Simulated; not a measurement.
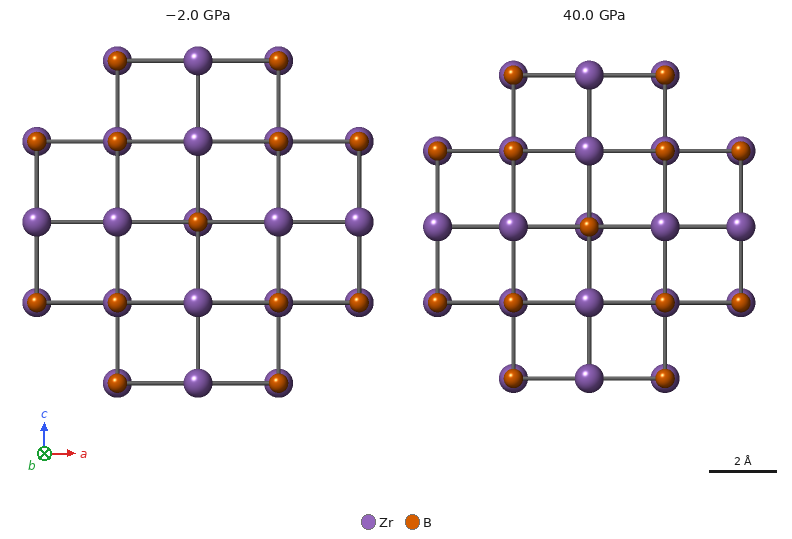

Solid ZrB (set up in Fm-3m), relaxed (cell and atoms) at several target pressures. The picture shows the first and the last member. Style: ball-and-stick. Shown: the conventional cell (4 times the calculation's cell), along the b axis. Lengths and directions refer to the drawn axes.

Computed with an electronic-structure code: DFT PBEsol, scalar-relativistic, plane waves, PAW. Settings: plane-wave cutoff 420 eV; k-point mesh 14 × 14 × 14 at −2.0 to 20.0, 16 × 16 × 16 at 40.0 GPa; occupations gaussian; smearing width 0.1 eV; no spin polarisation; cell and atoms relaxed; force threshold 0.008 eV/Å.

| pressure (GPa) | volume (Å³/atom) | a (Å) |
| --- | --- | --- |
| −2.0 | 14.545 | 4.882 |
| 0.0 | 14.368 | 4.862 |
| 2.0 | 14.199 | 4.843 |
| 5.0 | 13.967 | 4.817 |
| 10.0 | ? | ? |
| 20.0 | 13.031 | 4.706 |
| 40.0 | 12.121 | 4.594 |

Estimate the missing row from the others, and compare with the calculation.

Answer. Murnaghan's form V = V₀(1 + B′P/B₀)^(−1/B′), with V₀ = 14.368 Å³ from the row at zero pressure, fits the other rows with B₀ = 169 GPa and B′ = 3.68 (largest miss 0.007 Å³). At 10.0 GPa it gives 14.368 × (1 + 3.68 × 10.0/169)^(−1/3.68) = 13.619 Å³ per atom. The calculation gives 13.623 Å³/atom (a = 4.777 Å). The estimate is 0.004 Å³/atom too low. From the first member to the last: Zr–Zr 3.452 → 3.249 Å, B–Zr 2.441 → 2.297 Å.

The whole series:

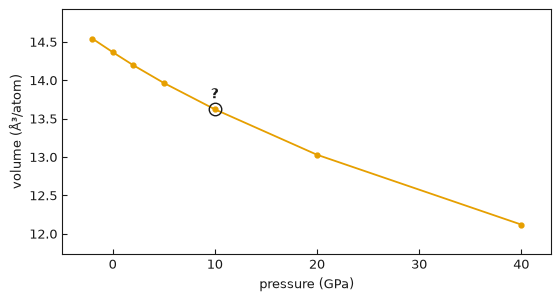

Each member starts from this one structure; whether another phase lies lower wasn't checked.

Run times: 7 of the runs behind this (inputs of 2 atoms) took 2.4 to 5.7 s of wall time each (median 4.4 s), on 1 to 4 threads of AMD EPYC 7R43 (Zen 3) or Intel Xeon 6975P-C (Granite Rapids). For example: PBEsol cell relaxation, 2.6 s on 4 threads. Launch command of the longest: `dft run input.yaml --threads 1 --pin off --max-ram 2560MiB --backend cpu --events-out ev --progress --plain --runs-dir out`. The hosts were shared, so the times are rough. The program was a development build.
